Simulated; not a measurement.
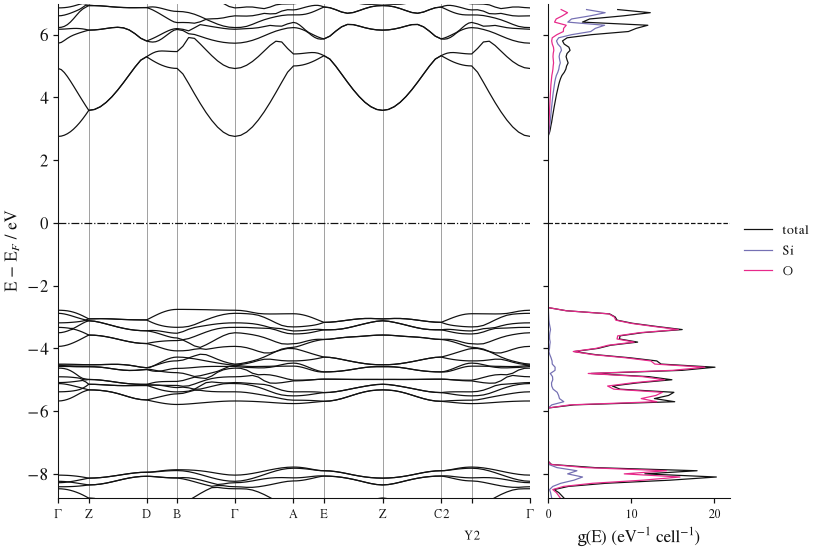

Band structure and density of states. Energies are counted from the Fermi level. The path runs straight from each named point to the next. The partial curves are projected on Löwdin-orthogonalised atomic shells.

System: SiO₂, space group P2_1 (No. 4), 12 atoms in the cell.

```
Si O
1.0
     5.04701    0.00000   -0.02354
     0.00000    8.40414    0.00000
    -2.50301    0.00000    4.46072
Si O
4 8
Direct
  0.59370 0.93855 0.32892
  0.40630 0.43855 0.67108
  0.26458 0.06395 0.67074
  0.73542 0.56395 0.32926
  0.90389 0.04064 0.43480
  0.09611 0.54064 0.56520
  0.33563 0.00117 0.99977
  0.53112 0.46194 0.43524
  0.34314 0.25125 0.68639
  0.66437 0.50117 0.00023
  0.46888 0.96194 0.56476
  0.65686 0.75125 0.31361
```

Computed with an electronic-structure code: DFT PBE, scalar-relativistic, plane waves, PAW, no spin polarisation, 6×4×6 k mesh, 420 eV cutoff.

### What does the band structure say about the gap?

The material is gapped. The gap along this path is 5.51 eV, from the valence-band top at B to the conduction-band bottom at Γ; the smallest direct gap, at Γ, is only slightly larger at 5.54 eV.

### How many bands meet at the valence-band top?

The top valence level at B is a single band, not degenerate (spin aside).

### How wide is the upper valence band?

The upper group of valence states starts about 3.0 eV under the valence-band top (which lies at −2.8 eV on this axis), with a gap beneath it; it holds about 32 electrons a cell.

### How much do the top valence band and the lowest conduction band disperse along the path?

The top valence band spans 0.4 eV and the lowest conduction band 2.6 eV.

### Which states form the top of the valence band?

By projected weight, the top eV of the valence band is O almost alone.

Cost: the PBE single point behind this (12 atoms in its input) took 1.8 min of wall time on 2 threads of Intel Xeon at 2.6 GHz (Ice Lake), with a peak memory of 1.3 GiB. Command: `dft run input.yaml --threads 2 --pin off --max-ram 5120MiB --backend cpu --events-out ev --progress --plain --runs-dir out`. The host was shared with other jobs. The program was a development build.
